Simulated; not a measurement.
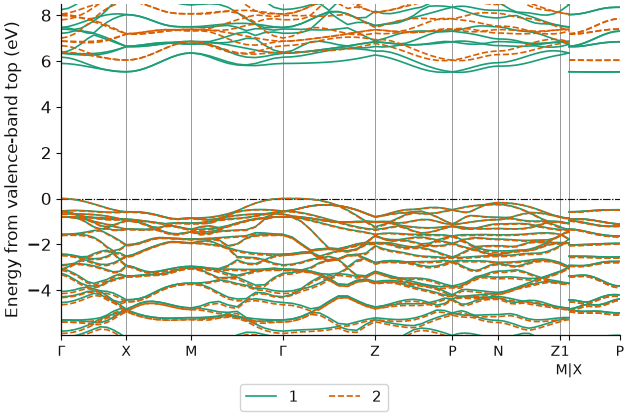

Band structures of HfSiO$_{4}$, space group I4_1/amd (No. 141), 12 atoms in the primitive cell (a = 6.572 Å, c = 5.963 Å (tetragonal axes)), by two methods on the same cell. Each is counted from its own valence-band top.

Q: Which curve is which? The methods: r2SCAN, revPBE.

A: 1 is revPBE; 2 is r2SCAN. revPBE gives a gap of 5.51 eV along the path and r2SCAN gives a gap of 6.02 eV along the path.

Settings. revPBE: built-in PAW, no spin polarisation, no spin-orbit coupling, 6×6×6 k mesh, 420 eV cutoff, Fermi-Dirac smearing of 0.05 eV. r2SCAN: built-in PAW, no spin polarisation, no spin-orbit coupling, 6×6×6 k mesh, 500 eV cutoff, Fermi-Dirac smearing of 0.05 eV.

In reduced coordinates of the cell that was run, X is (0, 0, 0.5), M is (−0.5, 0.5, 0.5), Z is (0.456, 0.456, −0.456), P is (0.25, 0.25, 0.25), N is (0, 0.5, 0) and Z1 is (−0.456, 0.544, 0.456). Bands are joined in order of energy. The cell is at 11 GPa in revPBE and 1 GPa in r2SCAN. Spin-orbit coupling is left out, which matters for Hf. The PAW data sets were made with another functional. LDA, GGA and most meta-GGA functionals understate gaps.

Wall time of the runs with 12 atoms in the input: revPBE band structure, 14 s on 4 threads of Arm Neoverse V1; r2SCAN band structure, 16 s on 4 threads of Intel Xeon 6975P-C (Granite Rapids). The times give a sense of scale, and aren't a controlled comparison. The hosts were shared, and the program was a development build.
